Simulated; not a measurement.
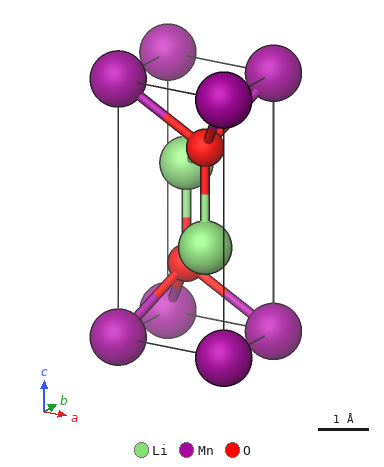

View slightly off an axis, drawn as a ball-and-stick model. The frame is the conventional unit cell; atoms at its boundary are shown with their periodic copies.

Cell constants: a = 3.203 Å, b = 3.203 Å, c = 5.300 Å, α = 90.00°, β = 90.00°, γ = 120.00°.

Sticks mark Li–O up to 2.46 Å, Mn–O up to 2.67 Å (cut-off distances).

Which compound is drawn?

Li2MnO2. The cell holds 2 Li, 1 Mn, 2 O, counting shared atoms by their share.

Name the space group.

P-3m1 (No. 164), with Li on 2d, Mn on 1a and O on 2d.

Which known structure type is this?

CaAl₂Si₂ type.

How far does the bonding extend?

With all bonds counted the structure is a three-dimensional framework. Leaving out the bonds to Li, what remains is MnO2 layers parallel to (001).

The initial geometry was a structure as deposited in the Crystallography Open Database. Earlier steps of the study may have refined or changed the cell and positions. A calculation with the program used it as input.

Time and hardware: the run behind this (5 atoms in its input, 2 SCF iterations) needed 25 s on one thread of Intel Xeon at 2.5 GHz (Skylake/Cascade Lake), with a peak memory of 0.45 GiB. The host was shared, and the program was a development build.
